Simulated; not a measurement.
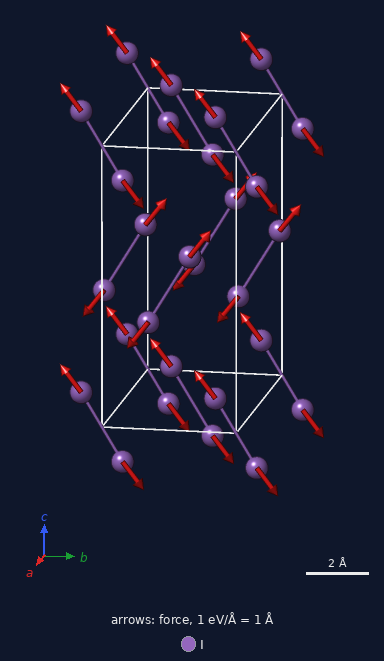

Starting geometry of crystalline I (a generated structure, set up in Cmce) (coarse preliminary run) with the computed forces as red arrows. A ball-and-stick model of the conventional cell (2 times the calculation's cell), seen slightly off an axis. Lengths and directions refer to the drawn axes.

Case: Br → I on all its sites, cell and atoms relaxed.

Theory: DFT PBEsol, scalar-relativistic, plane waves, PAW.

Input file:
```yaml
crystal:
  lattice:
    - [3.9727382002, -2.2198687223, 0.0]
    - [3.9727382002, 2.2198687223, 0.0]
    - [0.0, 0.0, 9.41616007]
  atoms:
    - { symbol: I, position: [0.154127685, 0.845872315, 0.1200893266] }
    - { symbol: I, position: [0.654127685, 0.345872315, 0.3799106734] }
    - { symbol: I, position: [0.845872315, 0.154127685, 0.8799106734] }
    - { symbol: I, position: [0.345872315, 0.654127685, 0.6200893266] }
basis:
  ecutwfc: 420
kpoints:
  mp_grid: { grid: [6, 6, 2] }
hamiltonian:
  xc: pbesol
scf:
  occupations: { method: gaussian, width: 0.1 }
output:
  forces: true
  stress: true
  eigenvalues: true
relax:
  adjacent_minimum: "off"
  f_tol: 0.05
  max_steps: 60
  cell: { stress_tol: 0.5 }
```

Launched with:
```bash
dft run input.yaml --threads 1 --pin off --max-ram 2560MiB --backend cpu --events-out ev --progress --plain --runs-dir out
```

### Is this structure relaxed? If not, where do the atoms go?

It isn't relaxed: the largest force vector, on I atoms, is 1.17 eV/Å. The final displacements follow the starting forces only in part (cosine between the two patterns 0.83). Over 3 accepted moves (4 points after the start) the energy falls by 0.206 eV per cell of the calculation. Largest force component: 0.93 eV/Å at the start, 0.03 eV/Å at the end. Pressure: 2.71 GPa at the start and −0.40 GPa at the end. The SCF was repeated once at an unchanged geometry on a basis and grid sized afresh for the cell, which shifted the energy by 0.1 meV per cell of the calculation at most. The largest moves relative to the cell, 0.075 Å, are those of I1, I2, I3 and I4. I4 goes roughly along [0 3 1]. The drawn cell changes as follows: a 7.945 → 7.769 Å (−2.2 %), b 4.440 → 4.427 Å (−0.3 %), c 9.416 → 9.689 Å (+2.9 %); the volume changes by +0.3 %. Some distances before and after: I1–I3 2.643 → 2.813 Å. The space group stays Cmce (No. 64). Cost: 53 s on 1 thread of Arm Neoverse V1, on a shared host, peak memory 0.45 GiB.
